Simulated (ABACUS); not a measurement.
# NaCl (Fm-3m) in ABACUS: settings compared, part 2 of 2

ABACUS 3.10.1. Earlier steps stand in the parts before.

### 4 Relaxation of cell and atoms, RPBE

run_abacus.py

```python
"""Relaxation by an ASE optimiser with ABACUS as a small file-based calculator."""
import re
import subprocess
import spglib
from ase import Atoms
import numpy as np
from ase.calculators.calculator import Calculator, all_changes
from ase.filters import FrechetCellFilter
from ase.io import read
from ase.optimize import BFGSLineSearch
from ase.stress import full_3x3_to_voigt_6_stress
from ase.units import Bohr, GPa

atoms = read("NaCl.cif")
cell, frac, numbers = spglib.standardize_cell((atoms.cell[:], atoms.get_scaled_positions(), atoms.numbers), to_primitive=True, symprec=1e-4)
atoms = Atoms(numbers=numbers, cell=cell, scaled_positions=frac, pbc=True)  # the primitive cell
atoms = atoms[(-atoms.numbers).argsort(kind="stable")]  # ABACUS lists atoms element by element
pseudo = {'Cl': 'cl_pbe_v1.4.uspp.F.UPF', 'Na': 'na_pbe_v1.5.uspp.F.UPF'}
orbital = {}
magmoms = None
kmesh = [6, 6, 6]
params = {
    'suffix': 'NaCl',
    'calculation': 'scf',
    'basis_type': 'pw',
    'pseudo_dir': './',
    'symmetry': 1,
    'dft_functional': 'GGA_X_RPBE+GGA_C_PBE',
    'ecutwfc': 55,
    'pseudo_rcut': 10,
    'nspin': 1,
    'nbands': 12,
    'ks_solver': 'dav',
    'smearing_method': 'fd',
    'smearing_sigma': 0.00367493,
    'scf_thr': 1e-08,
    'scf_nmax': 100,
    'mixing_type': 'broyden',
    'mixing_beta': 0.7,
    'cal_force': 1,
    'cal_stress': 1,
    'ecutrho': 440,
    'kpar': 4,
}

def write_input(atoms):
    symbols = atoms.get_chemical_symbols()
    elements = list(dict.fromkeys(symbols))
    lines = ["ATOMIC_SPECIES"] + [f"{e} {atoms.get_masses()[symbols.index(e)]:.4f} {pseudo[e]}" for e in elements]
    if orbital:
        lines += ["", "NUMERICAL_ORBITAL"] + [orbital[e] for e in elements]
    lines += ["", "LATTICE_CONSTANT", f"{1 / Bohr:.10f}", "", "LATTICE_VECTORS"]
    lines += [" ".join(f"{x:.10f}" for x in v) for v in atoms.cell]
    lines += ["", "ATOMIC_POSITIONS", "Direct"]
    for e in elements:
        lines += ["", e, "0.0", str(symbols.count(e))]
        for i, p in enumerate(atoms.get_scaled_positions(wrap=False)):
            if symbols[i] == e:
                mag = "" if magmoms is None else " mag " + " ".join(str(x) for x in (magmoms[i] if isinstance(magmoms[i], list) else [magmoms[i]]))
                lines.append(" ".join(f"{x:.10f}" for x in p) + " 1 1 1" + mag)
    open("STRU", "w").write("\n".join(lines) + "\n")
    open("KPT", "w").write("K_POINTS\n0\nGamma\n%d %d %d 0 0 0\n" % tuple(kmesh))
    open("INPUT", "w").write("INPUT_PARAMETERS\n" + "".join(f"{k:<20s}{v}\n" for k, v in params.items()))

class Abacus(Calculator):
    implemented_properties = ["energy", "free_energy", "forces", "stress"]

    def calculate(self, atoms=None, properties=("energy",), system_changes=all_changes):
        super().calculate(atoms, properties, system_changes)
        write_input(self.atoms)
        subprocess.run(['mpirun', '-np', '4', 'abacus'], check=True)
        log = open("OUT.NaCl/running_scf.log").read()
        if "charge density convergence is achieved" not in log:
            raise RuntimeError("SCF not converged")
        rows = lambda title, n: np.array([l.split()[-3:] for l in log.split(title)[-1].split("\n")[2:2 + n]], float)
        energy = float(re.findall(r"FINAL_ETOT_IS (\S+)", log)[-1])
        stress = -rows("TOTAL-STRESS", 3) / 10 * GPa  # ABACUS prints kbar, compression positive
        self.results = dict(energy=energy, free_energy=energy, forces=rows("TOTAL-FORCE", len(self.atoms)), stress=full_3x3_to_voigt_6_stress(stress))

atoms.calc = Abacus()
opt = BFGSLineSearch(FrechetCellFilter(atoms), logfile="opt.log", trajectory="relax.traj")
print("optimiser converged:", opt.run(fmax=0.02, steps=60))
```

NaCl.cif is that of step 2.

Command:

```sh
$ OMP_NUM_THREADS=1 python run_abacus.py > log
```

Wall time 84 s (4 MPI ranks of AMD EPYC 9R14 (Zen 4), shared host); peak memory 1 GiB.

The run converged. Its results:

* Free energy: -1755.5374 eV
* Relaxed volume: 24.98 Å³/atom
* Relaxed cell: a = 4.134 Å, b = 4.134 Å, c = 4.134 Å, α = 60.00°, β = 60.00°, γ = 60.00°
* Space group after relaxing: Fm-3m (No. 225)
* Energy gained by relaxing: 32.0 meV/atom
* Ionic steps: 4
* Pressure after relaxing: 0.0 GPa
* Band gap on the k mesh: 5.05 eV, direct

The path:
```csv
step,energy change (eV),largest force (eV/Å),pressure (GPa),volume (Å³)
1,0.0000,0.0000,3.64,43.63
2,-0.0515,0.0000,1.40,46.99
3,-0.0637,0.0000,0.19,49.52
4,-0.0639,0.0000,0.01,49.95
```

Final structure:
```cif
data_structure
_symmetry_space_group_name_H-M 'P 1'
_symmetry_Int_Tables_number 1
_cell_length_a 4.1339
_cell_length_b 4.1339
_cell_length_c 4.1339
_cell_angle_alpha 60.000
_cell_angle_beta 60.000
_cell_angle_gamma 60.000
_cell_volume 49.95
loop_
_atom_site_label
_atom_site_type_symbol
_atom_site_fract_x
_atom_site_fract_y
_atom_site_fract_z
_atom_site_occupancy
Cl1 Cl 0.50000 0.50000 0.50000 1
Na1 Na 0.00000 0.00000 0.00000 1
```

Levels at points of the mesh, in eV from the valence-band top:
| k point | band 4 | band 5 | band 6 | band 7 | band 8 | band 9 | band 10 | band 11 |
| --- | --- | --- | --- | --- | --- | --- | --- | --- |
| (0.00, 0.00, 0.00) | -21.13 | -12.42 | 0.00 | 0.00 | 0.00 | 5.05 | 11.11 | 11.11 |
| (0.50, 0.50, 0.50) | -21.13 | -12.19 | -1.56 | -0.20 | -0.20 | 7.36 | 10.05 | 10.84 |
| (0.50, 0.50, 0.00) | -21.14 | -12.15 | -1.34 | -0.48 | -0.48 | 7.47 | 8.39 | 10.89 |

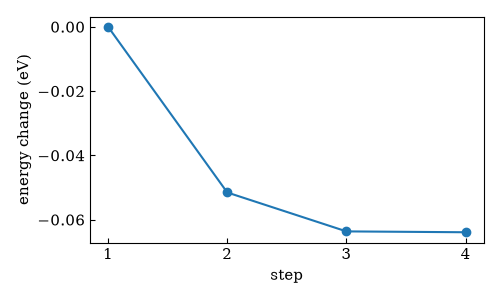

Energy along the run.

Caveat: the potentials were made for another functional, which shifts forces and pressure.

### 5 Overview

| task | level | potentials or basis | cell | k mesh | cutoff (eV) | optimiser | force threshold | max steps | cell moves | gap on the mesh (eV) | pressure (GPa) | V0 (Å³/atom) |
| --- | --- | --- | --- | --- | --- | --- | --- | --- | --- | --- | --- | --- |
| relaxation of cell and atoms | SCAN | SG15 ONCV 1.2 PBE, plane waves | relaxed | 5 × 5 × 5 | 1401 | ASE BFGSLineSearch | 0.03 eV/Å | 60 | yes | 5.92 | 0.0 | 21.81 |
| single point | RPBE | SSSP 1.3 efficiency PBE, plane waves | as given | 6 × 6 × 6 | 748 | - | - | - | - | 5.55 | 3.6 | - |
| relaxation of cell and atoms | RPBE | SSSP 1.3 efficiency PBE, plane waves | relaxed | 6 × 6 × 6 | 748 | ASE BFGSLineSearch | 0.02 eV/Å | 60 | yes | 5.05 | 0.0 | 24.98 |

Alike in all rows: no spin polarisation; smearing fermi-dirac 0.05 eV.

Caveats: the potentials were made for another functional, which shifts forces and pressure.

Absolute energies hang on the potentials; compare differences alone.
